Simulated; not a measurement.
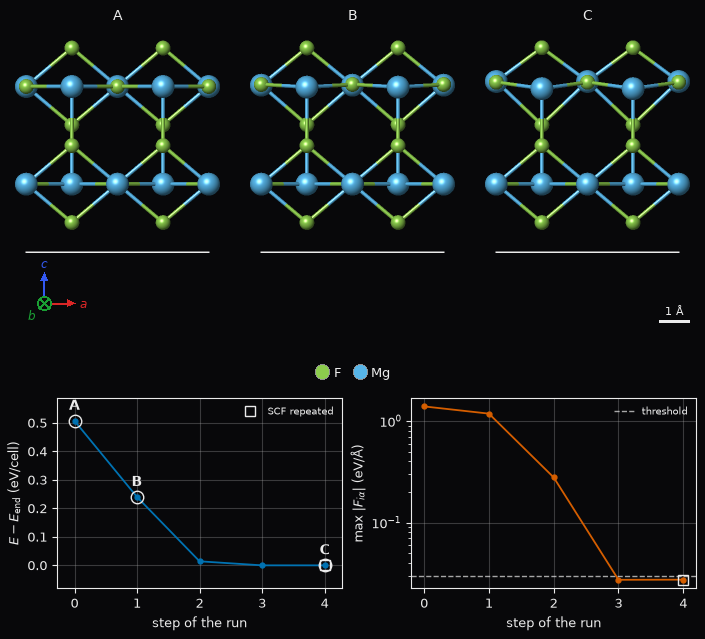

Frames of a constrained relaxation of a slab of composition MgF$_{2}$ (cut from the P4_2/mnm phase), marked on the history of the run. The picture is a ball-and-stick view of the cell of the calculation, outlined in the plane, without the vacuum (origin shifted), seen along the b axis.

Case: clean slab, lower planes held. The slab is the (1 1 0) face of MgF2. 12 atoms are held fixed.

Level of theory: DFT PBE+D3(BJ), scalar-relativistic, plane waves, PAW.

The input:
```yaml
crystal:
  lattice:
    - [6.1524673081, 0.0, 0.0]
    - [0.0, 6.5876575763, 0.0]
    - [0.0, 0.0, 21.8878837728]
  atoms:
    - { symbol: F, position: [0.0, 0.0, 0.3654990169] }
    - { symbol: F, position: [0.5, 0.0, 0.3654990169] }
    - { symbol: Mg, position: [0.0, 0.5, 0.424756801] }
    - { symbol: Mg, position: [0.5, 0.5, 0.424756801] }
    - { symbol: Mg, position: [0.25, 0.0, 0.424756801] }
    - { symbol: Mg, position: [0.75, 0.0, 0.424756801] }
    - { symbol: F, position: [0.25, 0.3031124907, 0.424756801] }
    - { symbol: F, position: [0.75, 0.3031124907, 0.424756801] }
    - { symbol: F, position: [0.25, 0.6968875093, 0.424756801] }
    - { symbol: F, position: [0.75, 0.6968875093, 0.424756801] }
    - { symbol: F, position: [0.0, 0.0, 0.4840145852] }
    - { symbol: F, position: [0.5, 0.0, 0.4840145852] }
    - { symbol: F, position: [0.0, 0.5, 0.5159854148] }
    - { symbol: F, position: [0.5, 0.5, 0.5159854148] }
    - { symbol: Mg, position: [0.0, 0.0, 0.575243199] }
    - { symbol: Mg, position: [0.5, 0.0, 0.575243199] }
    - { symbol: Mg, position: [0.25, 0.5, 0.575243199] }
    - { symbol: Mg, position: [0.75, 0.5, 0.575243199] }
    - { symbol: F, position: [0.25, 0.8031124907, 0.575243199] }
    - { symbol: F, position: [0.75, 0.8031124907, 0.575243199] }
    - { symbol: F, position: [0.25, 0.1968875093, 0.575243199] }
    - { symbol: F, position: [0.75, 0.1968875093, 0.575243199] }
    - { symbol: F, position: [0.0, 0.5, 0.6345009831] }
    - { symbol: F, position: [0.5, 0.5, 0.6345009831] }
basis:
  ecutwfc: 420
kpoints:
  mp_grid: { grid: [3, 3, 1] }
hamiltonian:
  xc: pbe
  dispersion: d3bj
scf:
  occupations: { method: gaussian, width: 0.05 }
output:
  forces: true
  eigenvalues: true
  write_density: true
  write_potential: true
  elf: true
  volumetric_format: npy
relax:
  adjacent_minimum: "off"
  f_tol: 0.03
  max_steps: 70
  constraints: [{ sites: [0, 1, 2, 3, 4, 5, 6, 7, 8, 9, 10, 11] }]
efield:
  axis: 3
  dipole_correction: true
  ramp_width: 0.04
```

Run as
```bash
dft run input.yaml --threads 4 --pin off --max-ram 10240MiB --backend cpu --events-out ev --progress --plain --runs-dir out
```

**Describe the path.**

The largest moves, 0.17 Å, are those of Mg17 and Mg18. Mg17 goes along the normal (+c). Largest moves by element: Mg 0.17 Å, F 0.16 Å. The cell stays as it was. Near-neighbour distances that change, for instance: F13–Mg17 2.012 → 2.123 Å, Mg17–F23 2.012 → 1.912 Å, F11–Mg15 1.997 → 1.925 Å, Mg17–F19 1.997 → 2.056 Å. Bond angles that change, for instance: F19–Mg15–F22 180.0° → 167.5°, F23–Mg17–F24 99.7° → 107.1°, Mg17–F23–Mg18 99.7° → 107.1°. Over 3 accepted moves (4 points after the start) the energy falls by 0.507 eV per cell of the calculation. The largest force component left free by the constraints goes from 1.4 to 0.027 eV/Å. 1 step only repeated the SCF at the same geometry. From step 0 to 1: F atoms move most (0.07 Å), energy −0.267 eV per cell of the calculation. From step 1 to 4: Mg atoms move most (0.12 Å), energy −0.240 eV per cell of the calculation.

The PBE+D3(BJ) relaxation behind this (24 atoms in its input) took 85 s (wall time) on 4 threads of Arm Neoverse V1, with a peak memory of 1.9 GiB. The host was shared, so the time is rough. The program was a development build.
